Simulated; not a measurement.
# CrB$_{2}$: density-of-states calculation (part 2 of 2)

The same run, continued: CrB$_{2}$ (P6/mmm, 3 atoms in the cell); DFT PBE0 form with exact-exchange fraction 0.4, scalar-relativistic, plane waves, PAW, spin-polarised; cutoff 420 eV, 8×8×6 k-mesh, Gaussian smearing of 0.05 eV, collinear spins. The structure derives from an entry of the Crystallography Open Database.

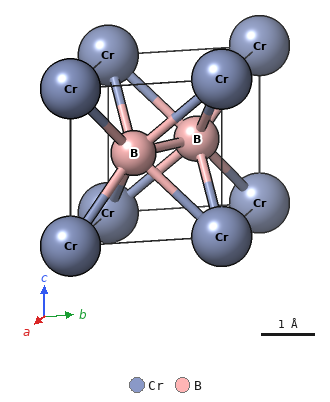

*The structure (ball-and-stick view of the cell of the calculation, seen slightly off an axis). An atom can appear more than once, as a periodic image.*

### What the program printed, continued
```
SCF iter   1: F=—  HF=-3688.437702 eV  |F-HF|=—  |Δ(HF+E_count)|=         —  Δρ=3.41e-2 (↑8.84e-3 ↓3.41e-2)  dr2=4.15e-1  dr2_m=6.81e-2  M=1.303 μB ∫|m|=1.450 μB  β_m=0.30  ethr=1.10e-3  ⟨swp⟩=3.2  Hψ=7256  notcnv=0
preconditioner: auto → none  [metal: Δε(μ)=0.047 eV  Ē_g=19.072 eV  σ=0.050 eV  W_gap=0.44  n_scr=8 (ndim 8)  ℏωp=26.6 eV  f_vac=0.000  D(μ)=1.51/eV (n_scr^D=20)]
SCF iter   2: F=—  HF=-3688.376065 eV  |F-HF|=—  |Δ(HF+E_count)|=   6.16e-2  Δρ=2.28e-2 (↑2.28e-2 ↓1.45e-2)  dr2=4.48e-1  dr2_m=7.09e-2  M=1.356 μB ∫|m|=1.527 μB  β_m=0.32  ethr=1.10e-3  ⟨swp⟩=3.0  Hψ=3913  notcnv=0
SCF iter   3: F=—  HF=-3688.371589 eV  |F-HF|=—  |Δ(HF+E_count)|=   4.48e-3  Δρ=1.44e-2 (↑1.16e-2 ↓1.44e-2)  dr2=4.15e-1  dr2_m=3.54e-2  M=1.363 μB ∫|m|=1.533 μB  β_m=0.48  ethr=2.00e-4  ⟨swp⟩=2.6  Hψ=3476  notcnv=0
SCF iter   4: F=—  HF=-3688.375316 eV  |F-HF|=—  |Δ(HF+E_count)|=   3.73e-3  Δρ=4.29e-3 (↑4.29e-3 ↓3.86e-3)  dr2=4.58e-1  dr2_m=3.45e-3  M=1.389 μB ∫|m|=1.570 μB  β_m=0.51  ethr=1.91e-5  ⟨swp⟩=2.6  Hψ=3236  notcnv=0
SCF iter   5: F=—  HF=-3688.375486 eV  |F-HF|=—  |Δ(HF+E_count)|=   1.69e-4  Δρ=2.78e-4 (↑1.92e-4 ↓2.78e-4)  dr2=4.60e-1  dr2_m=5.14e-6  M=1.391 μB ∫|m|=1.578 μB  β_m=0.63  ethr=4.28e-6  ⟨swp⟩=2.9  Hψ=2719  notcnv=0
SCF iter   6: F=—  HF=-3688.375482 eV  |F-HF|=—  |Δ(HF+E_count)|=   3.54e-6  Δρ=1.70e-4 (↑1.70e-4 ↓1.58e-4)  dr2=4.97e-7  dr2_m=5.64e-6  M=1.391 μB ∫|m|=1.578 μB  β_m=0.72  ethr=7.34e-8  ⟨swp⟩=3.0  Hψ=3370  notcnv=0
SCF iter   7: F=—  HF=-3688.375483 eV  |F-HF|=—  |Δ(HF+E_count)|=   1.12e-6  Δρ=2.70e-5 (↑2.70e-5 ↓2.65e-5)  dr2=5.16e-9  dr2_m=1.49e-7  M=1.391 μB ∫|m|=1.578 μB  β_m=0.78  ethr=2.48e-9  ⟨swp⟩=3.2  Hψ=3727  notcnv=0
SCF iter   8: F=-3688.375483 eV  HF=-3688.375483 eV  |F-HF|=4.78e-10  |Δ(HF+E_count)|=   2.11e-8  Δρ=4.71e-6 (↑4.71e-6 ↓3.86e-6)  dr2=2.09e-10  dr2_m=3.86e-9  M=1.391 μB ∫|m|=1.578 μB  ethr=2.58e-11  ⟨swp⟩=3.2  Hψ=4478  notcnv=0  defer=1
SCF 2 converged in 8 iterations: F = -3688.375483 eV  dr2 = 2.09e-10
[... from here on the iterations of each SCF are left out, up to the last one ...]
hybrid outer 1: dexx = +2.382e-1 eV, tail = 2.64e-1 eV
Frozen-core exchange: fock
preconditioner: auto → none  [metal: Δε(μ)=0.002 eV  Ē_g=19.207 eV  σ=0.050 eV  W_gap=0.03  n_scr=8 (ndim 8)  ℏωp=26.6 eV  f_vac=0.000  D(μ)=1.20/eV (n_scr^D=8)]
SCF 3 converged in 8 iterations: F = -3688.815086 eV  dr2 = 9.37e-11
  Residual-converged pass: ⟨swp⟩=2.1  Hψ=2385  notcnv=0  max |occ|·‖R‖ = 2.4e-6 eV (tolerance 2.4e-6 eV)  dr2=1.07e-10  dr2_m=6.95e-11  dr2_onsite=6.37e-11  max |Δocc| = 6.0e-12
hybrid outer 2: dexx = +3.082e-1 eV, tail = inf eV, first dr2_mag = 1.91e-1 eV (risen), magnetization grown 1.2890 times (not accepted), Δε = 1.29e0 eV (about 1.76e0 eV left of the loop's levels)
Frozen-core exchange: fock
preconditioner: auto → none  [insulator: Δε(μ)=0.062 eV  Ē_g=19.403 eV  σ=0.050 eV  W_gap=0.61  n_scr=8 (ndim 8)  ℏωp=26.6 eV  f_vac=0.000  D(μ)=0.77/eV (n_scr^D=2)]
SCF 4 converged in 7 iterations: F = -3689.287580 eV  dr2 = 3.07e-9
  Residual-converged pass: ⟨swp⟩=2.7  Hψ=2574  notcnv=0  max |occ|·‖R‖ = 2.4e-6 eV (tolerance 2.4e-6 eV)  dr2=3.02e-9  dr2_m=2.17e-9  dr2_onsite=5.88e-9  max |Δocc| = 2.0e-10
hybrid outer 3: dexx = +1.666e-1 eV, tail = inf eV, magnetization grown 1.1525 times (not accepted), Δε = 1.72e0 eV (about 4.73e0 eV left of the loop's levels), ΔF = 5.55e-17 eV/Å (tail inf)
Frozen-core exchange: fock
preconditioner: auto → none  [metal: Δε(μ)=0.043 eV  Ē_g=19.542 eV  σ=0.050 eV  W_gap=0.46  n_scr=8 (ndim 8)  ℏωp=26.6 eV  f_vac=0.000  D(μ)=0.49/eV (n_scr^D=0)]
SCF 5 converged in 6 iterations: F = -3689.531657 eV  dr2 = 2.20e-9
  Residual-converged pass: ⟨swp⟩=2.5  Hψ=2502  notcnv=0  max |occ|·‖R‖ = 2.4e-6 eV (tolerance 2.4e-6 eV)  dr2=2.18e-9  dr2_m=2.07e-9  dr2_onsite=2.19e-9  max |Δocc| = 8.5e-12
hybrid outer 4: dexx = +8.002e-2 eV, tail = 1.58e-1 eV, magnetization grown 1.0826 times (not accepted), Δε = 1.39e0 eV (about 3.05e0 eV left of the loop's levels), ΔF = 1.30e-16 eV/Å (tail 1.01e-15)
Frozen-core exchange: fock
preconditioner: auto → none  [metal: Δε(μ)=0.085 eV  Ē_g=19.630 eV  σ=0.050 eV  W_gap=0.49  n_scr=8 (ndim 8)  ℏωp=26.6 eV  f_vac=0.000  D(μ)=0.47/eV (n_scr^D=0)]
SCF 6 converged in 6 iterations: F = -3689.642187 eV  dr2 = 3.98e-9
  Residual-converged pass: ⟨swp⟩=2.8  Hψ=2545  notcnv=0  max |occ|·‖R‖ = 2.4e-6 eV (tolerance 2.4e-6 eV)  dr2=4.12e-9  dr2_m=1.08e-9  dr2_onsite=7.09e-10  max |Δocc| = 4.4e-12
hybrid outer 5: dexx = +4.516e-2 eV, tail = 8.17e-2 eV, magnetization grown 1.0485 times (not accepted), Δε = 9.28e-1 eV (about 1.56e0 eV left of the loop's levels), ΔF = 5.55e-17 eV/Å (tail 8.81e-16)
Frozen-core exchange: fock
preconditioner: auto → none  [insulator: Δε(μ)=0.654 eV  Ē_g=19.687 eV  σ=0.050 eV  W_gap=0.50  n_scr=8 (ndim 8)  ℏωp=26.6 eV  f_vac=0.000  D(μ)=0.35/eV (n_scr^D=0)]
SCF 7 converged in 6 iterations: F = -3689.697876 eV  dr2 = 9.22e-10
  Residual-converged pass: ⟨swp⟩=2.7  Hψ=2566  notcnv=0  max |occ|·‖R‖ = 2.4e-6 eV (tolerance 2.4e-6 eV)  dr2=9.73e-10  dr2_m=1.09e-9  dr2_onsite=1.28e-9  max |Δocc| = 1.3e-84
hybrid outer 6: dexx = +8.338e-3 eV, tail = 2.39e-2 eV, magnetization grown 1.0202 times (not accepted), Δε = 7.34e-1 eV (about 1.04e0 eV left of the loop's levels), ΔF = 1.48e-16 eV/Å (tail 8.80e-16)
Frozen-core exchange: fock
preconditioner: auto → none  [insulator: Δε(μ)=0.558 eV  Ē_g=19.712 eV  σ=0.050 eV  W_gap=0.50  n_scr=8 (ndim 8)  ℏωp=26.6 eV  f_vac=0.000  D(μ)=0.35/eV (n_scr^D=0)]
SCF 8 converged in 6 iterations: F = -3689.707759 eV  dr2 = 5.31e-10
  Residual-converged pass: ⟨swp⟩=2.0  Hψ=1998  notcnv=0  max |occ|·‖R‖ = 2.4e-6 eV (tolerance 2.4e-6 eV)  dr2=5.33e-10  dr2_m=1.18e-11  dr2_onsite=5.42e-11  max |Δocc| = 1.5e-18
hybrid outer 7: dexx = +6.637e-4 eV, tail = 1.17e-3 eV, magnetization grown 1.0066 times (not accepted), Δε = 3.84e-1 eV (about 4.45e-1 eV left of the loop's levels), ΔF = 1.11e-16 eV/Å (tail 7.63e-16)
Frozen-core exchange: fock
preconditioner: auto → none  [insulator: Δε(μ)=0.567 eV  Ē_g=19.720 eV  σ=0.050 eV  W_gap=0.50  n_scr=8 (ndim 8)  ℏωp=26.6 eV  f_vac=0.000  D(μ)=0.35/eV (n_scr^D=0)]
SCF 9 stopped early in 3 iterations: F = -3689.708884 eV  dr2 = 1.59e-5
hybrid outer 8: dexx = +2.559e-4 eV, tail = 4.69e-4 eV, Δε = 5.23e-2 eV (about 3.24e-2 eV left of the loop's levels)
Frozen-core exchange: fock
preconditioner: auto → none  [insulator: Δε(μ)=0.570 eV  Ē_g=19.723 eV  σ=0.050 eV  W_gap=0.50  n_scr=8 (ndim 8)  ℏωp=26.6 eV  f_vac=0.000  D(μ)=0.35/eV (n_scr^D=0)]
SCF 10 converged in 12 iterations: F = -3689.708925 eV  dr2 = 6.56e-9
  Residual-converged pass: ⟨swp⟩=1.1  Hψ=1690  notcnv=0  max |occ|·‖R‖ = 2.4e-6 eV (tolerance 2.4e-6 eV)  dr2=6.56e-9  dr2_m=2.91e-9  dr2_onsite=2.39e-9  max |Δocc| = 2.0e-16
hybrid outer 9: dexx = +1.281e-5 eV, tail = 7.37e-7 eV, magnetization grown 1.0045 times (not accepted), Δε = 9.94e-3 eV (about 2.46e-3 eV left of the loop's levels)
Frozen-core exchange: fock
SCF iter   1: F=—  HF=-3689.708925 eV  |F-HF|=—  |Δ(HF+E_count)|=         —  Δρ=7.48e-6 (↑3.42e-6 ↓7.48e-6)  dr2=7.35e-9  dr2_m=5.38e-9  M=2.307 μB ∫|m|=2.908 μB  β_m=0.30  ethr=1.33e-9  ⟨swp⟩=3.8  Hψ=4489  notcnv=0
preconditioner: auto → none  [insulator: Δε(μ)=0.573 eV  Ē_g=19.726 eV  σ=0.050 eV  W_gap=0.50  n_scr=8 (ndim 8)  ℏωp=26.6 eV  f_vac=0.000  D(μ)=0.35/eV (n_scr^D=0)]
SCF iter   2: F=-3689.708925 eV  HF=-3689.708925 eV  |F-HF|=7.02e-10  |Δ(HF+E_count)|=  1.54e-10  Δρ=4.92e-6 (↑4.92e-6 ↓4.67e-6)  dr2=5.94e-10  dr2_m=4.71e-9  M=2.307 μB ∫|m|=2.908 μB  ethr=3.50e-11  ⟨swp⟩=2.9  Hψ=2628  notcnv=0  defer=3
SCF 11 converged in 2 iterations: F = -3689.708925 eV  dr2 = 5.94e-10
  Residual-converged pass: ⟨swp⟩=2.0  Hψ=2478  notcnv=0  max |occ|·‖R‖ = 2.4e-6 eV (tolerance 2.4e-6 eV)  dr2=5.92e-10  dr2_m=4.72e-9  dr2_onsite=2.98e-9  max |Δocc| = 4.0e-16
```

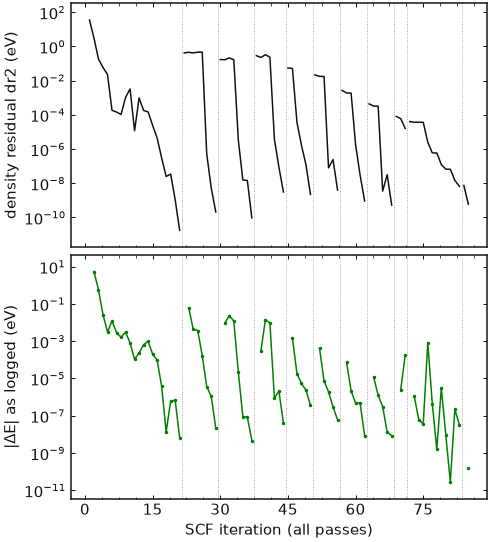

*Convergence of the self-consistent field: density residual dr2 and size of the energy change against the SCF iteration. The run starts with a semilocal functional; after that each stretch between dotted lines is one SCF of the hybrid functional between two exact rebuilds of the exchange operator by the outer loop. Early passes are stopped at a loose threshold.*

The 11 passes take 2 to 21 iterations each, 85 in all.

```
hybrid outer 10: dexx = +2.432e-9 eV, tail = 2.10e-8 eV, Δε = 2.82e-4 eV (about 4.36e-4 eV left of the loop's levels), ΔF = 3.70e-17 eV/Å (tail 1.87e-17)
this state was not tested for a lower state beside it, because the functional holds exact exchange (a hybrid, or Hartree-Fock), whose exchange loop this test does not read (fock_operator); the stability check (scf.self_checks: high) cannot read this state: a pseudopotential is PAW: the check reads norm-conserving sets alone
hybrid SCF converged: 10 outer / 64 inner (+21 warm-up), last move |dexx| = 2.43e-9 eV, tail = 2.10e-8 eV
Magnetization: 2.3073 μB (11.1536 up, 8.8464 down)
Absolute magnetization: 2.9082 μB (∫|ρ↑−ρ↓|, with the PAW one-centre terms)
Spin contamination: 0.1795 ħ² per cell (⟨S²⟩ above its minimum at these occupations)
Per-site moments (μB) at R_I (Å): [(2.4241769619230884, 0.9484346224005262), (-0.07974396497087359, 0.7093739119742026), (-0.07974396497087366, 0.7093739119742026)]
Free energy (F): -3689.708925 eV
Frozen-core exchange: fock
Harris-Foulkes:  -3689.708925 eV  (|F-HF|=7.02e-10)
Internal energy: -3689.708484 eV  (E = F + TS)
E sigma→0 (E₀):  -3689.708705 eV
Entropy (-TS):   -0.000441 eV (-0.147 meV/atom)
Fermi energy:    16.085189 eV
--- Per-component energies (eV) ---
  E_band       = -222.099761
  E_kinetic    = 446.809379
  E_local      = -1461.037288  (includes V_loc(G=0)·N_el)
  E_nonlocal   = 102.253874
  E_hartree    = 639.049769
  E_xc         = -131.639605
  E_vxc        = -163.925313  (∫ρ·V_xc dr)
  E_exx        = -120.310474  (= α·E_x^exact, valence–valence)
  E_paw        = -1309.160870  (= ΣΔE_a)
  E_vpaw       = -183.679398  (= ΣTr[D̂ρ^β])
  E_aug_tail   = 0.000398  (compensation charges beyond the density's cutoff)
  E_ewald      = -1855.332837
  E_core_change = -0.340830  (= ΣΔE_core)
  E_smearing   = -0.000441  (= −TS)
  E_closure    = 0.000000  (closes the sum)
  Σ components = -3689.708925   (vs F -3689.708925, Δ=0.00e0)
--- Forces (eV/Å), atoms counted from 1 ---
  atom   1  Cr     0.00000000     0.00000000     0.00000000
  atom   2  B      0.00000000     0.00000000     0.00000000
  atom   3  B      0.00000000    -0.00000000     0.00000000
  max |Σ_I F_I| component: 3.70e-17 eV/Å
--- Stress (GPa, compression-positive) ---
        0.497256       0.000000       0.000000
        0.000000       0.497256       0.000000
        0.000000       0.000000       5.176464
  P = ⅓ Tr σ = 2.0570 GPa (20.570 kbar)
--- Band table (eV; the first three rows and the last of 80) ---
  k-point 0 ↑: bands = ["-66.1401", "-35.1716", "-35.0240", "-35.0240", "-1.9817", "8.5172", "9.5438", "9.5438", "12.6730", "15.4781", "15.4781", "18.8877", "18.8877", "23.0107", "23.0107", "25.6329", "25.8112", "29.6127", "35.3549", "39.3524", "39.3524"]
  k-point 1 ↑: bands = ["-66.1383", "-35.1977", "-35.0201", "-35.0201", "-1.5337", "7.9858", "9.8566", "9.8566", "11.8701", "14.7301", "14.7301", "18.2584", "18.2584", "24.3440", "24.3440", "25.5329", "27.8317", "29.6167", "34.7312", "38.2681", "38.2681"]
  k-point 2 ↑: bands = ["-66.1348", "-35.2494", "-35.0116", "-35.0116", "-0.3574", "6.1131", "10.6446", "10.6446", "11.4725", "13.7402", "13.7402", "16.8921", "16.8921", "25.3388", "26.9006", "26.9006", "29.6276", "31.7421", "33.9157", "37.1836", "37.1836"]
  k-point 39 ↓: bands = ["-62.3373", "-31.4014", "-30.7619", "-30.6922", "3.9183", "5.0839", "7.6628", "10.3977", "10.9576", "22.0712", "22.7616", "22.8612", "23.1311", "23.8971", "24.4750", "28.1962", "31.5188", "32.6078", "37.5408", "38.0246", "38.9715"]
--- Löwdin populations: 3 sites ---
  site symbol       q [e]    m [muB]
     0     Cr     13.0905     2.6725
     1      B      3.4262    -0.1776
     2      B      3.4262    -0.1776
  spilling = 0.002860 (of n_electrons = 20.000000)
```

### File populations.tsv
```
# site	symbol	l	j	q_up	q_dn
# orbitals = lowdin
# n_electrons = 20.000000
# spilling = 0.002860
0	Cr	0_3S	-	0.990198	0.990688
0	Cr	0_4S	-	0.117751	0.113550
0	Cr	1_3P	-	2.993992	2.995349
0	Cr	2_3D	-	3.779550	1.109384
1	B	0_2S	-	0.337120	0.363283
1	B	1_2P	-	1.287179	1.438591
2	B	0_2S	-	0.337120	0.363283
2	B	1_2P	-	1.287179	1.438591
```

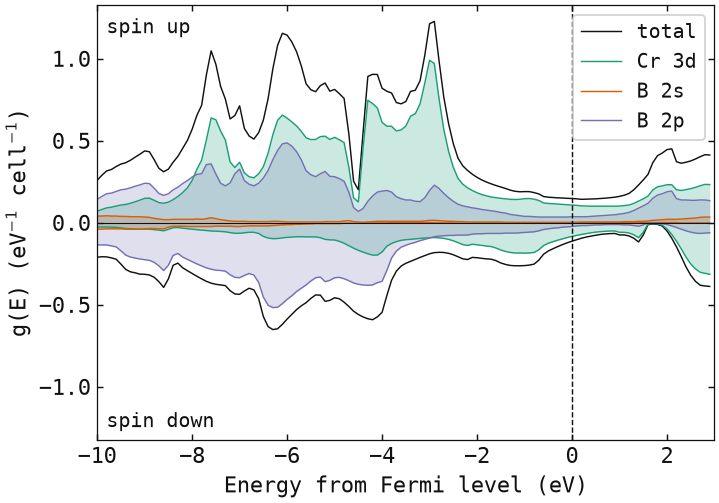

*Density of states (projected on Löwdin-orthogonalised atomic shells), with energies from the Fermi level.*

There are states at the Fermi level: a metal at this level of theory.

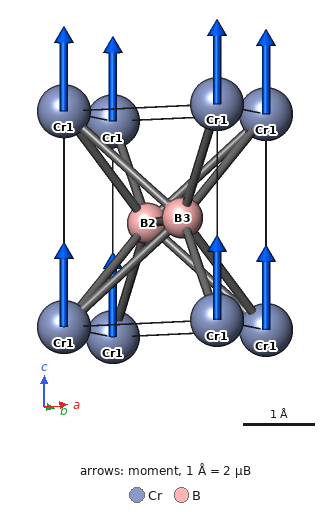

*Magnetic moments of the sites as blue arrows (ball-and-stick view of the cell of the calculation, seen at an oblique angle; atoms are numbered from 1 in the order of the input); small moments hardly show. The run is collinear, so the axis drawn is arbitrary.*

Site moments: Cr1 (2.42 μB); B2, B3 (−0.08 μB). They are counted near the atoms and needn't add up to the moment of the cell.

This output came from the following input.

### The input
```yaml
crystal:
  lattice:
    - [2.9785979566, 0.0, 0.0]
    - [-1.4892989783, 2.5795414981, 0.0]
    - [0.0, 0.0, 3.0523008048]
  atoms:
    - { symbol: Cr, position: [0.0, 0.0, 0.0], spin: 2.0 }
    - { symbol: B, position: [0.3333333333, 0.6666666667, 0.5] }
    - { symbol: B, position: [0.6666666667, 0.3333333333, 0.5] }
basis:
  ecutwfc: 420
  ecutrho_ratio: 4
kpoints:
  mp_grid: { grid: [8, 8, 6] }
hamiltonian:
  xc: { exchange: pbe, correlation: pbe, exx: { coeff: 0.4 } }
scf:
  occupations: { method: gaussian, width: 0.05 }
  n_extra_bands: 11
output:
  forces: true
  stress: true
  eigenvalues: true
  populations: true
  dos: { projected: true, de: 0.02 }
magnetization:
  spin_polarized: true
```

Run as:
```bash
dft run input.yaml --threads 4 --pin off --max-ram 8192MiB --backend cpu --events-out ev --progress --plain --runs-dir out
```

### Results in brief

| quantity | value |
| --- | --- |
| outcome | converged |
| space group (tolerance 0.01 Å) | P6/mmm (191) |
| electrons treated | 20 |
| free energy | −3689.7089 eV |
| Fermi energy | 16.085 eV |
| gap on the k-point mesh | none (metallic) |
| net moment of the cell | 2.31 μB |
| integrated absolute moment | 2.91 μB |
| pressure | 2.06 GPa |
| largest force (length of the vector) | under 0.001 eV/Å |
| hardware | 4 threads of Arm Neoverse V1, 24 GiB of memory available, shared host |
| wall time | 52 s (CPU time 3.1 min) |
| peak memory | 1.4 GiB |

### Notes

The program warns: no lower state was ruled out; the exchange loop's threshold is looser than advised for the stress; the SCF threshold is looser than advised for the printed stress.
